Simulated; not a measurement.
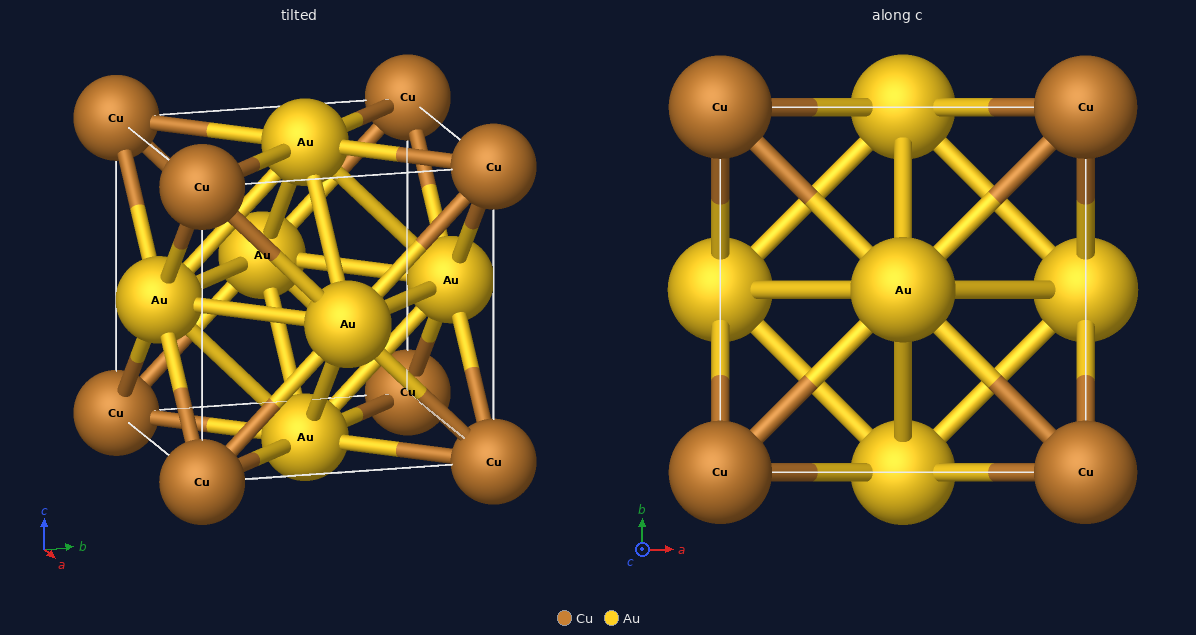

Structure drawing (ball-and-stick), viewed slightly off an axis and along the c axis. The lines enclose the conventional unit cell; boundary atoms appear with their images.

Unit-cell dimensions: a = 3.980 Å, b = 3.980 Å, c = 3.980 Å, α = 90.00°, β = 90.00°, γ = 90.00°.

The composition is CuAu₃.

What space-group symmetry does the structure have?

Pm-3m (No. 221), with Cu on 1a and Au on 3c.

What structure family is shown?

Cu₃Au (L1₂) type.

Describe the bonded network.

The bonds build a three-dimensional framework.

The model was built from a structure as deposited in the Crystallography Open Database. Earlier steps of the study, as a rule a relaxation of our own, may have changed the cell and positions, so they can lie some per cent off the listed ones. It went into a calculation with the program.

At this level of theory the run's own cell isn't at rest (stretched, at -6 GPa), so its distances can differ from those at equilibrium, the more so the softer the solid.

Time and hardware: the run behind this (4 atoms in its input) needed 31 s on one thread of Intel Xeon Platinum 8488C (Sapphire Rapids), with a peak memory of 0.54 GiB. The host was shared, so the time is rough. The program was a development build.
